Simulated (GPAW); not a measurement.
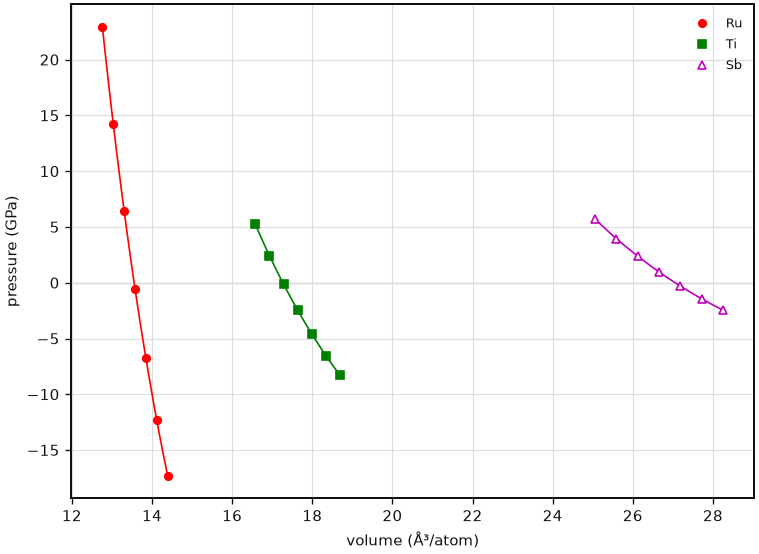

The plot gives the computed pressure against volume, with one curve for each element, for Ru, Sb and Ti (all in space group P6_3/mmc (No. 194)).

How it was computed, with GPAW 26.7.0: PAW DFT in plane waves, on a grid or in atomic orbitals, no spin polarisation; energies at scaled volumes of the given cell, shape and fractions fixed, counted from the fit's minimum, third-order Birch-Murnaghan fit. Level: r2SCAN.

- occupations: Fermi–Dirac
- smearing width: 0.05 eV
- potentials: GPAW PAW data sets (gpaw data 1.2.1)
- wave cutoff: 600 eV

Settings that differ: Ru: k mesh 9×9×5; Ti: k mesh 8×8×5; Sb: k mesh 7×7×4.

Q: Order the curves by fitted equilibrium volume, smallest first.

A: Ru 13.564, Ti 17.378, Sb 27.075 Å³/atom.

Q: Order the curves by fitted bulk modulus, smallest first.

A: Sb 62.5, Ti 118.3, Ru 331.1 GPa.

Q: For Ru: read off the course of the pressure.

A: It falls from 22.94 GPa at volume 12.76 Å³/atom to −17.29 GPa at 14.39 Å³/atom, and changes sign near 13.55 Å³/atom.

Q: For Ti: what does the pressure do across the range?

A: It falls from 5.23 GPa at volume 16.58 Å³/atom to −8.31 GPa at 18.69 Å³/atom, and changes sign near 17.26 Å³/atom.

Q: For Sb: how does the pressure vary with volume?

A: It falls from 5.73 GPa at volume 25.05 Å³/atom to −2.46 GPa at 28.25 Å³/atom, and changes sign near 27.06 Å³/atom.

Limits of the calculation: the fit and the printed pressures may not fully agree, or the minimum may lie near the end of the range; the atomic fractions, and in a volume scan the shape, are frozen while scaling, which makes layered, chain and framework solids too stiff.

Timing: 3 timed runs behind this (r2SCAN equation of state; inputs of 2 atoms) took 65 s to 2.3 min of wall time each, on 4 MPI ranks of various Arm Neoverse and Intel Xeon processors. The hosts were shared with other jobs.
